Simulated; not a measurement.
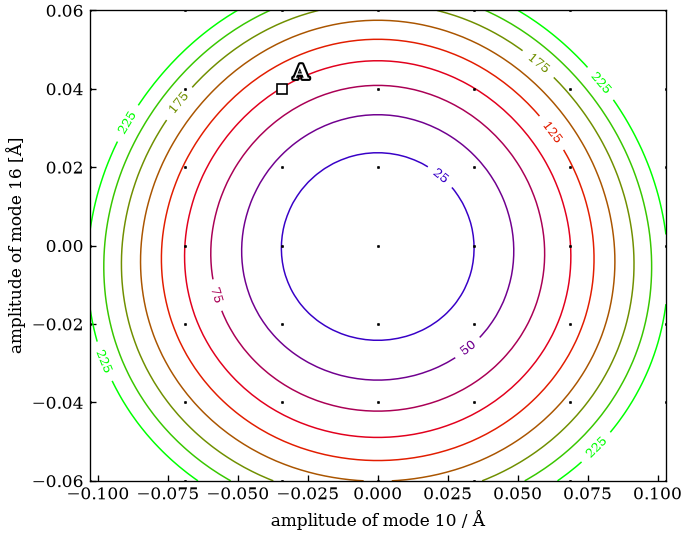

MoS₂ (P6_3/mmc, No. 194; 6 atoms in the cell). 
- The energy is mapped over two normal modes frozen in (zone-centre modes of the 6-atom cell of this scan).
- Coordinates scanned: (1) amplitude of mode 10 (299 cm⁻¹), largest displacement; (2) amplitude of mode 16 (430 cm⁻¹), largest displacement.
- Nothing is relaxed (the cell and all other modes fixed).
- Grid: 7 × 7 points; 28 points were computed and 21 follow by symmetry.
- Points are written as (first, second).
- All energies are given in meV per cell relative to the lowest grid point.
- Level of theory: DFT LDA+D3(BJ), scalar-relativistic, plane waves, PAW. Settings: cutoff 420 eV, k-mesh 12×12×4 in the order of the run's cell vectors, gaussian smearing 0.05 eV, no spin polarisation.

Drawn: contour lines labelled in meV (none above 225), dots at the grid points, the point A. Between grid points the surface is interpolated.

Is A at rest? If not, where is it pushed?

A, at (−0.034 Å, 0.04 Å), is not a stationary point. The computed force is 1600 meV for each Å towards larger values of the first coordinate and 3700 meV for each Å towards smaller values of the second coordinate.

PAW datasets: the set soft_1.

Time and hardware: the run behind this (6 atoms in its input) took 12 min on 2 threads of Arm Neoverse N1. The command was `dft run input.yaml --threads 2 --pin off --max-ram 4096MiB --backend cpu --events-out ev --progress --plain --runs-dir out`. The host was shared, and the program was a development build.
